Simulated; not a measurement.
## What a change does: geometry relaxation on AlNi

System: AlNi (P4/mmm, 2 atoms in the cell).
Method of the first run: DFT PBE, scalar-relativistic, plane waves, PAW, no spin polarisation.

The structure derives from a Materials Project entry. Text and figures count atoms from 1; the logs count them from 0 in places.

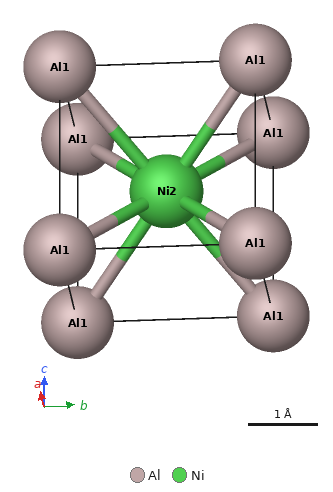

Figure 1. The structure as given in the input (ball-and-stick view of the cell of the calculation, seen at an oblique angle; atoms are numbered from 1 in the order of the input). Near neighbours in the crystal (not all of them lie inside the picture): Al has 8 Ni at 2.51 Å; Ni has 8 Al at 2.51 Å.

### Input file, the first run
```yaml
crystal:
  lattice:
    - [2.0428069413, -2.0428126718, 0.0]
    - [2.0428069413, 2.0428126718, 0.0]
    - [0.0, 0.0, 2.9011416486]
  atoms:
    - { symbol: Al, position: [0.0, 0.0, 0.0] }
    - { symbol: Ni, position: [0.5, 0.5, 0.5] }
basis:
  ecutwfc: 420
kpoints:
  mp_grid: { grid: [16, 16, 14] }
hamiltonian:
  xc: pbe
scf:
  occupations: { method: fermi_dirac, width: 0.15 }
output:
  forces: true
  stress: true
  eigenvalues: true
relax:
  adjacent_minimum: "off"
  f_tol: 0.001
  max_steps: 60
  cell: { stress_tol: 0.01 }
```

Launched with:
```bash
dft run input.yaml --threads 1 --pin off --max-ram 3072MiB --backend cpu --events-out ev --progress --plain --runs-dir out
```

Hardware: 1 thread of Intel Xeon @ 2.90GHz (Ice Lake), 32 GiB of memory available, shared host.

### Output, shortened to warnings, some set-up lines, iterations and results (the first run)
```
Warning: crystal.lattice, of which some number shows no typed digit to judge by, misses the space group found at crystal.symmetry.tolerance 1.0e-5 by more than rounding, which is why this is a warning: the operation that it misses by the most changes a squared length by the fraction 5.61e-6, and from 1e-6 on that is taken for a strain and not for rounding. The run uses the lattice that is a …
Basis set: ecut = 420 eV, 461 PW (Γ), exchange–correlation on 40×40×40 points (8 copies of the dense FFT grid, shifted against one another)
Symmetry: 16 space group operations
k-points: 360 of 3584
Initial density: superposition of atomic densities (neutral atoms: chi_scale 0, normalization atom), corrected by the library's trained network
[...]
SCF iter   1: F=—  HF=-6378.562451 eV  |F-HF|=—  |Δ(HF+E_count)|=         —  Δρ=3.25e-3  dr2=1.75e-3  ethr=1.77e-3  ⟨swp⟩=4.5  Hψ=24329  notcnv=0
SCF iter   2: F=—  HF=-6378.562398 eV  |F-HF|=—  |Δ(HF+E_count)|=   5.32e-5  Δρ=1.92e-3  dr2=7.22e-4  ethr=8.32e-6  ⟨swp⟩=1.6  Hψ=8999  notcnv=0
SCF iter   3: F=—  HF=-6378.562334 eV  |F-HF|=—  |Δ(HF+E_count)|=   6.41e-5  Δρ=2.08e-4  dr2=7.28e-6  ethr=3.44e-6  ⟨swp⟩=1.0  Hψ=5404  notcnv=0
SCF iter   4: F=—  HF=-6378.562397 eV  |F-HF|=—  |Δ(HF+E_count)|=   6.29e-5  Δρ=7.76e-5  dr2=6.38e-7  ethr=3.46e-8  ⟨swp⟩=2.2  Hψ=8259  notcnv=0
SCF iter   5: F=-6378.562397 eV  HF=-6378.562397 eV  |F-HF|=4.69e-9  |Δ(HF+E_count)|=   1.55e-9  Δρ=1.03e-5  dr2=3.38e-9  ethr=3.04e-9  ⟨swp⟩=2.5  Hψ=8436  notcnv=0
[... 27 lines ...]
SCF iter   9: F=-6378.562457 eV  HF=-6378.562457 eV  |F-HF|=1.82e-12  |Δ(HF+E_count)|=  1.82e-12  Δρ=9.52e-10  dr2=1.87e-16  ethr=3.81e-15 (applied; sched 1.00e-12)  …
SCF iter  10: F=-6378.562457 eV  HF=-6378.562457 eV  |F-HF|=1.82e-12  |Δ(HF+E_count)|=  9.09e-13  Δρ=4.46e-11  dr2=4.97e-19  ethr=3.81e-15 (applied; sched 1.00e-12)  …
SCF iter  11: F=-6378.562457 eV  HF=-6378.562457 eV  |F-HF|=0.00e0  |Δ(HF+E_count)|=    0.00e0  Δρ=4.97e-12  dr2=2.76e-21  ethr=1.00e-12  ⟨swp⟩=1.8  Hψ=12552  notcnv=0
SCF 4 converged in 11 iterations: F = -6378.562457 eV  dr2 = 2.76e-21
relax step   4: F+E_penalty+E_count = -6378.56245727 eV  Δ(F+E_penalty+E_count) = -9.646e-6 eV  max|allowed force component| = 1.875e-28 eV/Å  Δτ_max = 0.0000 Å  P = -0.002 …
basis re-selected at this cell: Δ(F+E_penalty+E_count) = -9.646e-6 eV, ΔP = +0.000 GPa vs the last step (what re-selecting the basis moved, of the pressure what is left beyond the Pulay correction that the steps carried, after the strain that the cell walked since its last selection, with what the …
SCF converged after 11 iterations
Free energy (F): -6378.562457 eV
Harris-Foulkes:  -6378.562457 eV  (|F-HF|=0.00e0)
Internal energy: -6378.497670 eV  (E = F + TS)
E sigma→0 (E₀):  -6378.530064 eV
Entropy (-TS):   -0.064787 eV (-32.394 meV/atom)
Fermi energy:    13.772364 eV
--- Per-component energies (eV) ---
  E_band       = -340.529421
  E_kinetic    = 310.482119
  E_local      = -4465.509841  (includes V_loc(G=0)·N_el)
  E_nonlocal   = 647.699847
  E_hartree    = 1921.052811
  E_xc         = -126.051461
  E_vxc        = -140.329186  (∫ρ·V_xc dr)
  E_paw        = -2100.321356  (= ΣΔE_a)
  E_vpaw       = -534.978474  (= ΣTr[D̂ρ^β])
  E_aug_tail   = 0.000492  (compensation charges beyond the density's cutoff)
  E_ewald      = -2565.850281
  E_smearing   = -0.064787  (= −TS)
  E_closure    = 0.000000  (closes the sum)
  Σ components = -6378.562457   (vs F -6378.562457, Δ=0.00e0)
--- Forces (eV/Å), atoms counted from 1 ---
  atom   1  Al     0.00000000     0.00000000     0.00000000
  atom   2  Ni    -0.00000000    -0.00000000     0.00000000
  max |Σ_I F_I| component: 3.57e-28 eV/Å
--- Stress (GPa, compression-positive) ---
       -0.001001      -0.000000      -0.000000
       -0.000000      -0.001001       0.000000
       -0.000000       0.000000      -0.005019
  P = ⅓ Tr σ = -0.0023 GPa (-0.023 kbar)
--- Relaxed structure (3 steps of the walk, 3 accepted, 1 SCFs on fresh bases) ---
  F+E_penalty+E_count = -6378.56245727 eV   max|allowed force component| = 1.875e-28 eV/Å   (the final SCF, on the basis selected at the relaxed cell)
  cell:  # Å, volume = 24.2432 Å³
    - [2.046087725699342, -2.046087725699342, 0.0]
    - [2.046087725699342, 2.046087725699342, 0.0]
    - [0.0, 0.0, 2.8954166639001686]
  atoms:
    - { symbol: Al, position: [-2.3017205949414653e-38, -2.3017205949414653e-38, 0.0] }
    - { symbol: Ni, position: [0.5, 0.5, 0.5000000000000001] }
```

For the second run the input was changed thus:
```diff
-  mp_grid: { grid: [16, 16, 14] }
+  mp_grid: { grid: [13, 13, 11] }
```

How does the second run compare with the first run?

The free energy of the second run is 0.20 meV per atom lower, which measures how much it depends on this numerical setting. The SCF takes 36 iterations over all geometry steps against 29. The irreducible k-points go from 360 to 168. On the same kind of shared host the second run took about 0.59 times as long.

### Output, shortened to warnings, some set-up lines, iterations and results (the second run)
```
Warning: crystal.lattice, of which some number shows no typed digit to judge by, misses the space group found at crystal.symmetry.tolerance 1.0e-5 by more than rounding, which is why this is a warning: the operation that it misses by the most changes a squared length by the fraction 5.61e-6, and from 1e-6 on that is taken for a strain and not for rounding. The run uses the lattice that is a …
Basis set: ecut = 420 eV, 461 PW (Γ), exchange–correlation on 40×40×40 points (8 copies of the dense FFT grid, shifted against one another)
Symmetry: 16 space group operations
k-points: 168 of 1859
Initial density: superposition of atomic densities (neutral atoms: chi_scale 0, normalization atom), corrected by the library's trained network
[...]
SCF iter   1: F=—  HF=-6378.562875 eV  |F-HF|=—  |Δ(HF+E_count)|=         —  Δρ=3.17e-3  dr2=1.66e-3  ethr=1.77e-3  ⟨swp⟩=4.5  Hψ=11283  notcnv=0
SCF iter   2: F=—  HF=-6378.562834 eV  |F-HF|=—  |Δ(HF+E_count)|=   4.10e-5  Δρ=1.88e-3  dr2=6.87e-4  ethr=7.90e-6  ⟨swp⟩=1.6  Hψ=4237  notcnv=0
SCF iter   3: F=—  HF=-6378.562774 eV  |F-HF|=—  |Δ(HF+E_count)|=   5.97e-5  Δρ=1.98e-4  dr2=6.59e-6  ethr=3.27e-6  ⟨swp⟩=1.0  Hψ=2519  notcnv=0
SCF iter   4: F=—  HF=-6378.562838 eV  |F-HF|=—  |Δ(HF+E_count)|=   6.41e-5  Δρ=7.43e-5  dr2=5.88e-7  ethr=3.14e-8  ⟨swp⟩=2.2  Hψ=3900  notcnv=0
SCF iter   5: F=-6378.562838 eV  HF=-6378.562838 eV  |F-HF|=3.46e-9  |Δ(HF+E_count)|=   1.54e-9  Δρ=1.05e-5  dr2=3.80e-9  ethr=2.80e-9  ⟨swp⟩=2.5  Hψ=3873  notcnv=0
[... 36 lines ...]
SCF iter   9: F=-6378.562861 eV  HF=-6378.562861 eV  |F-HF|=1.82e-12  |Δ(HF+E_count)|=  9.09e-13  Δρ=2.24e-9  dr2=1.17e-15  ethr=3.81e-15 (applied; sched 1.00e-12)  ⟨swp⟩=1.0 …
SCF iter  10: F=-6378.562861 eV  HF=-6378.562861 eV  |F-HF|=1.82e-12  |Δ(HF+E_count)|=  9.09e-13  Δρ=5.72e-11  dr2=3.26e-19  ethr=3.81e-15 (applied; sched 1.00e-12)  …
SCF iter  11: F=-6378.562861 eV  HF=-6378.562861 eV  |F-HF|=0.00e0  |Δ(HF+E_count)|=  9.09e-13  Δρ=2.39e-11  dr2=1.66e-19  ethr=1.00e-12  ⟨swp⟩=1.9  Hψ=5868  notcnv=0
SCF 5 converged in 11 iterations: F = -6378.562861 eV  dr2 = 1.66e-19
relax step   5: F+E_penalty+E_count = -6378.56286078 eV  Δ(F+E_penalty+E_count) = -1.190e-5 eV  max|allowed force component| = 2.278e-29 eV/Å  Δτ_max = 0.0000 Å  P = +0.000 …
basis re-selected at this cell: Δ(F+E_penalty+E_count) = -1.190e-5 eV, ΔP = +0.000 GPa vs the last step (what re-selecting the basis moved, of the pressure what is left beyond the Pulay correction that the steps carried, after the strain that the cell walked since its last selection, with what the …
SCF converged after 11 iterations
Free energy (F): -6378.562861 eV
Harris-Foulkes:  -6378.562861 eV  (|F-HF|=0.00e0)
Internal energy: -6378.498976 eV  (E = F + TS)
E sigma→0 (E₀):  -6378.530918 eV
Entropy (-TS):   -0.063885 eV (-31.942 meV/atom)
Fermi energy:    13.772437 eV
--- Per-component energies (eV) ---
  E_band       = -340.501014
  E_kinetic    = 310.486369
  E_local      = -4465.449535  (includes V_loc(G=0)·N_el)
  E_nonlocal   = 647.704159
  E_hartree    = 1921.037332
  E_xc         = -126.052322
  E_vxc        = -140.330335  (∫ρ·V_xc dr)
  E_paw        = -2100.325950  (= ΣΔE_a)
  E_vpaw       = -534.986827  (= ΣTr[D̂ρ^β])
  E_aug_tail   = 0.000491  (compensation charges beyond the density's cutoff)
  E_ewald      = -2565.899520
  E_smearing   = -0.063885  (= −TS)
  E_closure    = 0.000000  (closes the sum)
  Σ components = -6378.562861   (vs F -6378.562861, Δ=0.00e0)
--- Forces (eV/Å), atoms counted from 1 ---
  atom   1  Al    -0.00000000    -0.00000000     0.00000000
  atom   2  Ni     0.00000000     0.00000000     0.00000000
  max |Σ_I F_I| component: 4.28e-29 eV/Å
--- Stress (GPa, compression-positive) ---
        0.000815       0.000000       0.000000
       -0.000000       0.000815       0.000000
        0.000000       0.000000      -0.000613
  P = ⅓ Tr σ = 0.0003 GPa (0.003 kbar)
--- Relaxed structure (4 steps of the walk, 4 accepted, 1 SCFs on fresh bases) ---
  F+E_penalty+E_count = -6378.56286078 eV   max|allowed force component| = 2.278e-29 eV/Å   (the final SCF, on the basis selected at the relaxed cell)
  cell:  # Å, volume = 24.2416 Å³
    - [2.044428695201165, -2.044428695201165, 0.0]
    - [2.044428695201165, 2.044428695201165, 0.0]
    - [0.0, 0.0, 2.8999346516656597]
  atoms:
    - { symbol: Al, position: [7.020247814571468e-37, 8.171108112042201e-37, 0.0] }
    - { symbol: Ni, position: [0.5, 0.5, 0.5] }
```

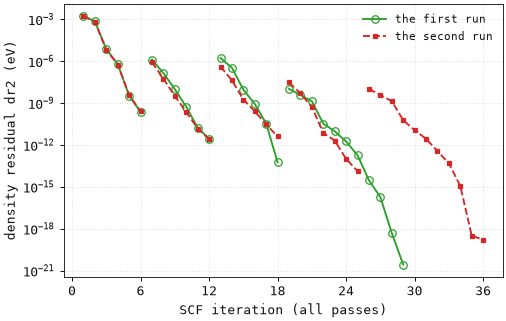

Figure 2. Convergence of the two runs: density residual dr2 against the SCF iteration. A break in a curve parts two SCF passes. The first run takes 29 iterations in all, and the second run takes 36.

### The two runs side by side

| quantity | the first run | the second run |
| --- | --- | --- |
| outcome | converged | converged |
| free energy per atom (eV) | −3189.2812 | −3189.2814 |
| energy per atom, smearing taken to zero (eV) | −3189.2650 | −3189.2655 |
| gap on the mesh (eV) | 0.00 | 0.00 |
| pressure (GPa) | 0.00 | 0.00 |
| largest force (eV/Å) | 0.000 | 0.000 |
| SCF iterations | 29 | 36 |
| irreducible k-points | 360 | 168 |
| wall time (shared host) | 26 s | 15 s |

For both runs: Results are sensitive to the k-point mesh. Warnings: the structure was made exactly symmetric. The run has no spin polarisation, so a magnetic state may lie lower. For the second run: These settings are looser than, or depart from, a standard set-up, so the numbers are not reference values for this system.
